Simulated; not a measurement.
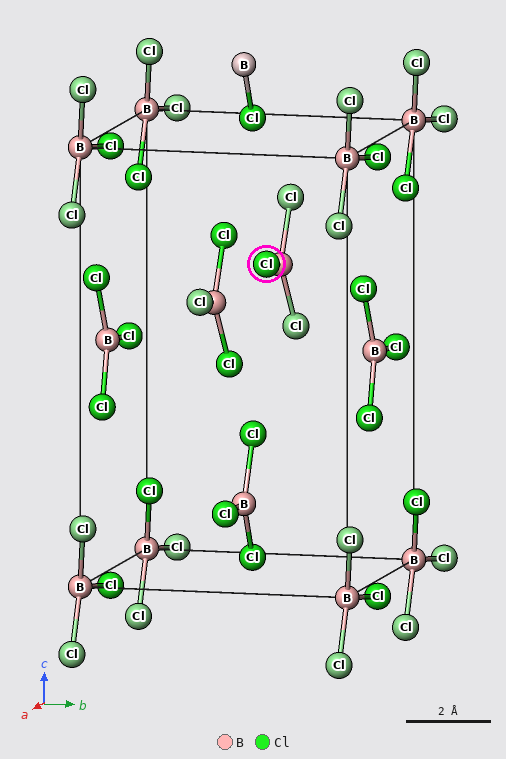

An orthographic ball-and-stick view of the structure, slightly off an axis. One unit cell is outlined, and atoms on its boundary appear in each equivalent place. Atoms of adjacent cells appear where they bond to atoms in the box, in fainter colours.

Cell constants: a = 6.120 Å, b = 6.593 Å, c = 10.601 Å, α = 90.00°, β = 90.00°, γ = 90.00°.

Counted as bonded: B–Cl up to 2.16 Å (cut-off distances).

The composition is BCl₃.

Q: What is B bonded to?

A: Three Cl in a distorted trigonal planar arrangement at about 1.7 to 1.8 Å.

Q: Describe the circled atom and its bonds.

A: It is a chlorine atom, bonded to one B at about 1.7 Å.

Q: What is the topology of the bonding, in broad terms?

A: The bonds build separate BCl3 groups.

Starting structure: a structure as deposited in the Crystallography Open Database. The cell is a frame of a molecular-dynamics run on it. A calculation with the program used it as input.

At this level of theory the cell isn't at rest (force components up to 2.2 eV/Å), so its distances can differ from those at equilibrium, the more so the softer the solid.
